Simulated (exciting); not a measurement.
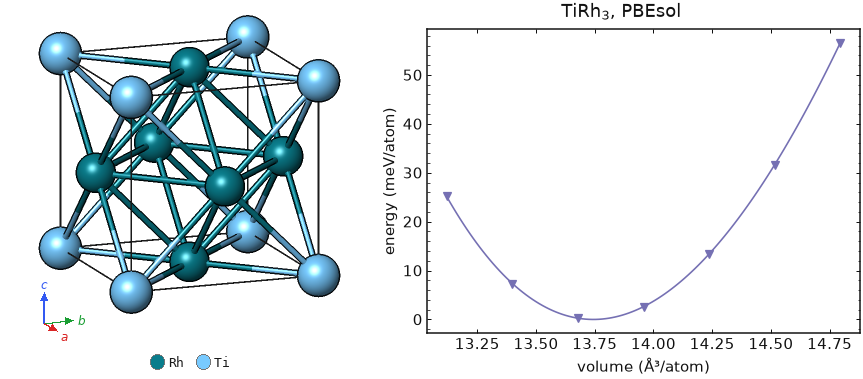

The plot gives the computed energy against volume for TiRh₃, space group Pm-3m (No. 221). The conventional cell is drawn beside the plot.

The given structure:
```
CELL_PARAMETERS angstrom
3.82200 0.00000 0.00000
0.00000 3.82200 0.00000
0.00000 0.00000 3.82200
ATOMIC_POSITIONS crystal
Rh 0.50000 0.50000 0.00000
Rh 0.50000 0.00000 0.50000
Rh 0.00000 0.50000 0.50000
Ti 0.00000 0.00000 0.00000
```

Calculation (exciting sodium): all-electron LAPW DFT, no spin polarisation; energies at scaled volumes of the given cell, shape and fractions fixed, counted from the fit's minimum, third-order Birch-Murnaghan fit. Level: PBEsol.

```csv
setting,value
k mesh,7×7×7
occupations,Fermi–Dirac
smearing width,0.05 eV
potentials,"all electron LAPW+lo, shipped species files"
program settings,rgkmax 9
```

This calculation gives: equilibrium volume 13.74 Å³/atom and bulk modulus 260 GPa.

Now Rh is replaced by Pd on all its sites, which gives TiPd₃ in the same structure. How do these quantities change?

The equilibrium volume rises from 13.74 to 14.49 Å³/atom (+5.5 %) and the bulk modulus falls from 260 to 208 GPa (−20 %).

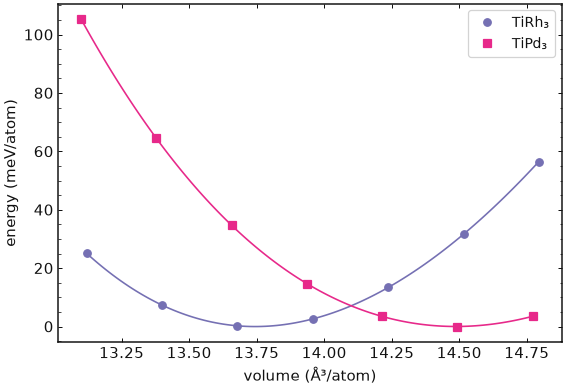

The two results together.

V0 and the bulk modulus come from third-order Birch–Murnaghan fits.

Timing: 14 of the runs behind this (PBEsol equation of state; inputs of 4 atoms) needed 4.1 to 9.5 min of wall time each (median 6.8 min), on one thread of Intel Xeon Platinum 8375C (Ice Lake) or Intel Xeon at 2.5 GHz (Skylake/Cascade Lake). Launch command: `OMP_NUM_THREADS=1 exciting_smp`. The hosts were shared, so the times are rough.
